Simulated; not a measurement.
## WSe₂: single-point calculation

The run: single-point calculation of WSe₂ (Cm, 9 atoms in the cell). Method and program: DFT, PBE, plane waves, PAW, no spin polarisation.

The structure derives from a Materials Project entry. Some settings of this run were made unusual or wrong on purpose.

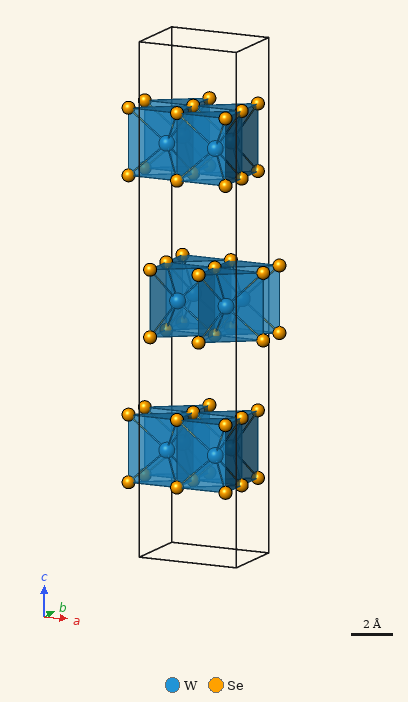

Fig. 1: The structure as given in the input (polyhedral view of the 2 × 2 repeat of the cell, with the vacuum cut short, seen slightly off an axis; polyhedra are completed across the faces of the cell).

### Input file
```yaml
crystal:
  lattice:
    - [3.3206078107, 0.0, 0.0]
    - [-1.6603039053, 2.8757307201, 0.0]
    - [0.0, 0.0, 31.0209653925]
  atoms:
    - { symbol: W, position: [0.6732078241, 0.3464156482, -0.001061667] }
    - { symbol: W, position: [0.3398744908, 0.6797489816, 0.7532854034] }
    - { symbol: W, position: [0.3398744908, 0.6797489816, 0.2445912626] }
    - { symbol: Se, position: [0.3333333333, 0.6666666667, 0.0541018954] }
    - { symbol: Se, position: [0.6666666667, 0.3333333333, 0.8084497294] }
    - { symbol: Se, position: [0.6666666667, 0.3333333333, 0.2997487775] }
    - { symbol: Se, position: [0.3333333333, 0.6666666667, 0.9458981046] }
    - { symbol: Se, position: [0.6666666667, 0.3333333333, 0.7002512225] }
    - { symbol: Se, position: [0.6666666667, 0.3333333333, 0.1915502706] }
basis:
  ecutwfc: 420
kpoints:
  mp_grid: { grid: [12, 11, 2] }
hamiltonian:
  xc: pbe
scf:
  occupations: { method: gaussian, width: 0.05 }
  max_iter: 100
output:
  forces: true
  eigenvalues: true
  stress: true
```

Run as:
```bash
dft run input.yaml --threads 2 --pin off --max-ram 5120MiB --backend cpu --events-out ev --progress --plain --runs-dir out
```

### Output
```
Warning: crystal.symmetry: narrowed to the stabiliser of the k-point mesh — unitary ops 2 → 1; excluded 1 operation that carries a point of the 12×11×2 mesh (shift [0, 0, 0]) off the mesh (the run samples exactly the mesh kpoints.mp_grid names, as under crystal.symmetry.detect: false, and its converged state has the mesh's symmetry, not the crystal's; ε∞, the Born charges and the force constants of a linear response (`dielectric:` by the response, `phonons.method: dfpt`) are averaged over those of the crystal's operations that the state keeps within a tolerance, where `mesh_tensors`, `unaveraged_element` or `gamma_mean_max_change_ev_ang2` stands beside them; a row that `dielectric.field_direction` solves alone is averaged likewise, with nothing beside; a Γ-centred mesh of equal divisions is mapped onto itself by every operation and keeps the whole group, as does a half-shifted one under kpoints.further_shifts: images)
Engine: dft, x86_64-unknown-linux-gnu
Pseudopotentials: kind: paw
Pseudopotential: W, paw, valence charge 14, recommended cutoff 420 eV (normal), W.paw
Pseudopotential: Se, paw, valence charge 16, recommended cutoff 420 eV (normal), Se.paw
Functional definition: PBE
  parameter kappa = 0.804
  parameter beta = 0.06672455060314922
  exchange = pbe_x(kappa = kappa, mu = beta*pi^2/3)
  correlation = pbe_c(beta = beta)
Crystal: 9 atoms, lattice volume = 296.225 Å³
Basis set: ecut = 420 eV, 5875 PW (Γ), exchange–correlation on 48×48×432 points (8 copies of the dense FFT grid, shifted against one another)
Bands: 83, of which v1, the nominal top of the filled ones, is band 69 counted from 1 (68 counted from 0)
Symmetry: 1 space group operations
k-points: 134 of 264 (time reversal used)
Non-local potential: W, projectors of the file, l = 0: 3, l = 1: 2, l = 2: 2, l = 3: 1
Non-local potential: Se, projectors of the file, l = 0: 2, l = 1: 2, l = 2: 3, l = 3: 1
PAW form: soft (Blöchl's): semilocal exchange-correlation on the pseudo side does not see the compensation charge
PAW one-centre angular grid: W, 590 points (default); XC on 64 Gauss nodes
PAW one-centre angular grid: Se, 590 points (default); XC on 64 Gauss nodes
Initial density: superposition of atomic densities (neutral atoms: chi_scale 0, normalization atom), corrected by the library's trained network
Initial wavefunctions: pseudopotential atomic-orbital guess
Functional: x = pbe(κ = 0.804, μ = 0.2195149727645171), c = pbe(β = 0.06672455060314922)
SCF iter   1: F=—  HF=-63973.895295 eV  |F-HF|=—  |Δ(HF+E_count)|=         —  Δρ=3.81e-3  dr2=5.26e-2  ethr=1.77e-3  ⟨swp⟩=7.8  Hψ=42384  notcnv=0  defer=30
preconditioner: auto → Resta (q_TF=auto, 2.402 Å⁻¹)  ε∞=4.4  [insulator: Δε(μ)=1.568 eV  Ē_g=8.553 eV  σ=0.050 eV  W_gap=1.00  n_scr=76 (ndim 8)  ℏωp=15.9 eV  f_vac=0.389  D(μ)=0.00/eV (n_scr^D=0)  ε∞_Penn≈4.4  vacuum switching on, ρ_ref=5.3e-3 e/Å³]
SCF iter   2: F=—  HF=-63973.900389 eV  |F-HF|=—  |Δ(HF+E_count)|=   5.09e-3  Δρ=2.20e-3  dr2=1.13e-2  ethr=3.81e-5  ⟨swp⟩=2.0  Hψ=17404  notcnv=0  defer=770
SCF iter   3: F=—  HF=-63973.904355 eV  |F-HF|=—  |Δ(HF+E_count)|=   3.97e-3  Δρ=1.15e-3  dr2=4.58e-3  ethr=8.17e-6  ⟨swp⟩=2.0  Hψ=12991  notcnv=0  defer=368
automatic band count: iteration 3 solves 80 bands in place of 83: the levels show a gap, and the empty bands left out lie too high to hold charge; the band table lists the bands solved (type scf.n_extra_bands for more)
SCF iter   4: F=—  HF=-63973.905998 eV  |F-HF|=—  |Δ(HF+E_count)|=   1.64e-3  Δρ=1.89e-4  dr2=3.35e-4  ethr=3.32e-6  ⟨swp⟩=2.0  Hψ=13253  notcnv=0  defer=368
SCF iter   5: F=—  HF=-63973.905997 eV  |F-HF|=—  |Δ(HF+E_count)|=   2.73e-7  Δρ=1.03e-4  dr2=8.48e-5  ethr=2.43e-7  ⟨swp⟩=3.0  Hψ=15404  notcnv=0  defer=368
SCF iter   6: F=—  HF=-63973.905996 eV  |F-HF|=—  |Δ(HF+E_count)|=   1.56e-6  Δρ=4.24e-5  dr2=1.54e-5  ethr=6.15e-8  ⟨swp⟩=2.0  Hψ=13112  notcnv=0  defer=369
SCF iter   7: F=—  HF=-63973.905996 eV  |F-HF|=—  |Δ(HF+E_count)|=   7.29e-7  Δρ=1.97e-5  dr2=1.82e-6  ethr=1.12e-8  ⟨swp⟩=2.2  Hψ=19207  notcnv=0  defer=369
SCF iter   8: F=—  HF=-63973.905998 eV  |F-HF|=—  |Δ(HF+E_count)|=   1.29e-6  Δρ=6.88e-6  dr2=4.84e-7  ethr=1.32e-9  ⟨swp⟩=2.0  Hψ=13968  notcnv=0  defer=369
SCF iter   9: F=-63973.905998 eV  HF=-63973.905998 eV  |F-HF|=1.10e-8  |Δ(HF+E_count)|=   7.42e-9  Δρ=2.82e-6  dr2=4.95e-8  ethr=7.25e-11  ⟨swp⟩=9.7  Hψ=50761  notcnv=0
SCF 1 converged in 9 iterations: F = -63973.905998 eV  dr2 = 4.95e-8
  greatest PAW one-centre occupation: 1.000 electrons in one spin orbital (limit 2), on the Se atom at site 6 (counted from 0), in its partial waves of l = 2
```

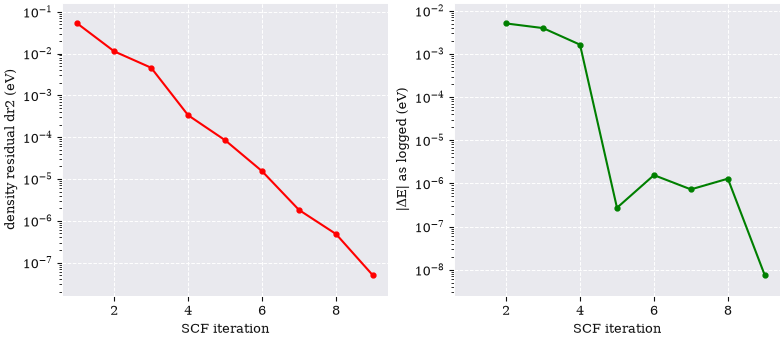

Fig. 2: Convergence of the self-consistent field: density residual dr2 and size of the energy change against the SCF iteration. The residual falls at every step.

```
SCF converged after 9 iterations
Free energy (F): -63973.905998 eV
Harris-Foulkes:  -63973.905998 eV  (|F-HF|=1.10e-8)
Internal energy: -63973.905998 eV  (E = F + TS)
E sigma→0 (E₀):  -63973.905998 eV
Fermi energy:    6.597040 eV
--- Per-component energies (eV) ---
  E_band       = -3460.912339
  E_kinetic    = 2062.974163
  E_local      = -98802.924381  (includes V_loc(G=0)·N_el)
  E_nonlocal   = -3569.567194
  E_hartree    = 48609.763983
  E_xc         = -1426.898755
  E_vxc        = -1306.652238  (∫ρ·V_xc dr)
  E_paw        = -37156.807241  (= ΣΔE_a)
  E_vpaw       = 935.733245  (= ΣTr[D̂ρ^β])
  E_aug_tail   = -0.003728  (compensation charges beyond the density's cutoff)
  E_ewald      = 26309.557155
  E_smearing   = -0.000000  (= −TS)
  E_closure    = -0.000000  (closes the sum)
  Σ components = -63973.905998   (vs F -63973.905998, Δ=0.00e0)
--- Forces (eV/Å), atoms counted from 1 ---
  atom   1  W      0.00003721    -0.66329180     0.91695810
  atom   2  W     -0.00003010    -0.67786270     0.91784065
  atom   3  W     -0.00003009    -0.67779690     0.91785692
  atom   4  Se    -0.00001205     0.30838222    -0.42619476
  atom   5  Se     0.00000899     0.31360198    -0.42583399
  atom   6  Se     0.00000920     0.31389284    -0.42647434
  atom   7  Se    -0.00002527     0.35491288    -0.49073972
  atom   8  Se     0.00002107     0.36424951    -0.49203535
  atom   9  Se     0.00002097     0.36390551    -0.49138844
  max |Σ_I F_I| component: 1.09e-5 eV/Å
--- Stress (GPa, compression-positive) ---
       -0.049432       0.000096      -0.000009
        0.000096       0.221202      -0.097588
       -0.000009      -0.097588       0.128580
  P = ⅓ Tr σ = 0.1001 GPa (1.001 kbar)
--- Band table (eV; the first three rows and the last of 134) ---
  k-point 0: bands = ["-68.1969", "-68.1658", "-68.1336", "-41.7291", "-41.7282", "-41.7134", "-41.7125", "-41.6980", "-41.6970", "-41.6945", "-41.6919", "-41.6837", "-41.6829", "-41.6820", "-41.6811", "-41.6780", "-41.6701", "-41.6654", "-41.6645", "-41.6631", "-41.6610", "-41.6533", "-41.6513", "-41.6507", "-41.6498", "-41.6468", "-41.6400", "-41.6304", "-41.6278", "-41.6214", "-41.6188", "-41.6139", "-41.6079", "-32.4608", "-32.4297", "-32.3976", "-32.3564", "-32.3498", "-32.3256", "-32.3185", "-32.2931", "-32.2866", "-8.8891", "-8.8570", "-8.8235", "-7.6581", "-7.6235", "-7.5875", "-0.3754", "-0.2901", "-0.2036", "3.4031", "3.4200", "3.4514", "3.4831", "3.4846", "3.5156", "3.5472", "3.6630", "3.9497", "4.4428", "4.4677", "4.5059", "4.7294", "4.7655", "4.7926", "5.3904", "5.5605", "5.7102", "8.5043", "8.5336", "8.5669", "8.7143", "8.7515", "8.7761", "8.9389", "8.9641", "8.9754", "8.9818", "9.0037"]
  k-point 1: bands = ["-68.1969", "-68.1658", "-68.1336", "-41.7291", "-41.7282", "-41.7134", "-41.7125", "-41.6980", "-41.6970", "-41.6945", "-41.6919", "-41.6837", "-41.6829", "-41.6820", "-41.6811", "-41.6780", "-41.6701", "-41.6654", "-41.6645", "-41.6630", "-41.6610", "-41.6533", "-41.6513", "-41.6507", "-41.6498", "-41.6468", "-41.6400", "-41.6304", "-41.6278", "-41.6214", "-41.6188", "-41.6139", "-41.6079", "-32.4608", "-32.4297", "-32.3976", "-32.3564", "-32.3498", "-32.3256", "-32.3185", "-32.2931", "-32.2866", "-8.8891", "-8.8570", "-8.8235", "-7.6581", "-7.6235", "-7.5875", "-0.3754", "-0.2901", "-0.2036", "3.4031", "3.4200", "3.4514", "3.4831", "3.4846", "3.5156", "3.5472", "3.6630", "3.9497", "4.4428", "4.4677", "4.5059", "4.7294", "4.7655", "4.7926", "5.3905", "5.5605", "5.7102", "8.5043", "8.5336", "8.5669", "8.7143", "8.7515", "8.7761", "8.9389", "8.9641", "8.9754", "8.9818", "9.0037"]
  k-point 2: bands = ["-68.1962", "-68.1651", "-68.1329", "-41.7288", "-41.7282", "-41.7130", "-41.7124", "-41.6980", "-41.6967", "-41.6946", "-41.6919", "-41.6838", "-41.6829", "-41.6817", "-41.6811", "-41.6779", "-41.6699", "-41.6651", "-41.6645", "-41.6631", "-41.6611", "-41.6534", "-41.6514", "-41.6504", "-41.6498", "-41.6467", "-41.6399", "-41.6305", "-41.6279", "-41.6216", "-41.6189", "-41.6137", "-41.6077", "-32.4573", "-32.4263", "-32.3941", "-32.3734", "-32.3538", "-32.3353", "-32.3295", "-32.3102", "-32.2905", "-8.7689", "-8.7390", "-8.7033", "-7.5989", "-7.5624", "-7.5288", "-0.2207", "-0.1342", "-0.0487", "3.0746", "3.0965", "3.1542", "3.2374", "3.3819", "3.5343", "3.5974", "3.6008", "3.6229", "4.2892", "4.5119", "4.5341", "4.5752", "4.5912", "4.7527", "5.3756", "5.5069", "5.6327", "8.2460", "8.3198", "8.3407", "8.5553", "8.6429", "8.6460", "8.6679", "8.6815", "8.7301", "8.8700", "8.9341"]
  k-point 133: bands = ["-68.1880", "-68.1569", "-68.1248", "-41.7289", "-41.7244", "-41.7132", "-41.7088", "-41.6972", "-41.6953", "-41.6938", "-41.6931", "-41.6846", "-41.6822", "-41.6822", "-41.6789", "-41.6761", "-41.6681", "-41.6652", "-41.6644", "-41.6617", "-41.6607", "-41.6547", "-41.6519", "-41.6506", "-41.6462", "-41.6450", "-41.6381", "-41.6313", "-41.6290", "-41.6223", "-41.6200", "-41.6120", "-41.6059", "-32.5577", "-32.5319", "-32.4945", "-32.4177", "-32.4063", "-32.3857", "-32.3718", "-32.3545", "-32.3430", "-7.0096", "-6.9549", "-6.9455", "-6.7073", "-6.7013", "-6.6431", "-0.4023", "-0.3836", "-0.3259", "0.7701", "0.8299", "0.8451", "1.6364", "1.6933", "1.7513", "2.7811", "2.8442", "2.8579", "3.6848", "3.7218", "3.7826", "4.4547", "4.4846", "4.5192", "5.1120", "5.1300", "5.1903", "8.1417", "8.1600", "8.2059", "8.4889", "8.5360", "8.5864", "9.3506", "9.4638", "9.6269", "10.0266", "10.0793"]
```

### What the run reported

| quantity | value |
| --- | --- |
| outcome | converged |
| space group (tolerance 0.01 Å) | Cm (8) |
| electrons treated | 138 |
| free energy | −63973.9060 eV |
| Fermi energy | 6.597 eV |
| gap on the k-point mesh | 1.53 eV |
| pressure | 0.10 GPa |
| largest force (length of the vector) | 1.141 eV/Å |
| hardware | 2 threads of Intel Xeon @ 2.70GHz, 189 GiB of memory available, shared host |
| wall time | 2.7 min (CPU time 5.3 min) |
| peak memory | 2.1 GiB |

This input holds a deliberate fault: a mesh that breaks the symmetry (`kpoints.mp_grid.grid`). It hardly changed the energy here: the run converged to that of the sound run within 1 meV per atom. Warnings of the run: the k-point mesh lowers the symmetry that the run can use.
